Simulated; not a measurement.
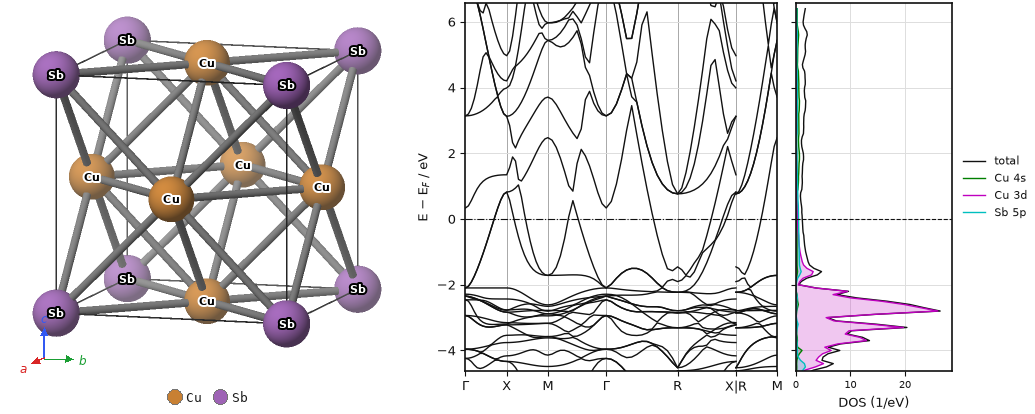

Band structure and density of states, beside the structure. Energies are counted from the Fermi level. The partial curves are projected on Löwdin-orthogonalised atomic shells; they sum to less than the total at higher energies, where shells without a projector contribute.

System: Cu₃Sb, space group Pm-3m (No. 221), 4 atoms in the cell.

```xyz
4
Lattice="3.9104 0.0000 0.0000 0.0000 3.9104 0.0000 0.0000 0.0000 3.9104" Properties=species:S:1:pos:R:3 pbc="T T T"
Cu    1.9552    1.9552    0.0000
Cu    1.9552    0.0000    1.9552
Cu    0.0000    1.9552    1.9552
Sb    0.0000    0.0000    0.0000
```

Computed with an electronic-structure code: DFT PBEsol, scalar-relativistic, plane waves, PAW, no spin polarisation, 12×12×12 k mesh, Gaussian smearing of 0.1 eV.

**Is there a gap at the Fermi level?**

A metal: 3 bands cross the Fermi level along this path.

**Where is the tallest peak in the window, and which states make it?**

The tallest peak in the window is at −2.8 eV; by projected weight it is Cu 3d almost alone.

The cell is at −6 GPa in this functional.

Timing: the PBEsol single point behind this (4 atoms in its input) took 70 s on one thread of Arm Neoverse V1. The command was `dft run input.yaml --threads 1 --pin off --max-ram 2560MiB --backend cpu --events-out ev --progress --plain --runs-dir out`. The host was shared with other jobs. The program was a development build.
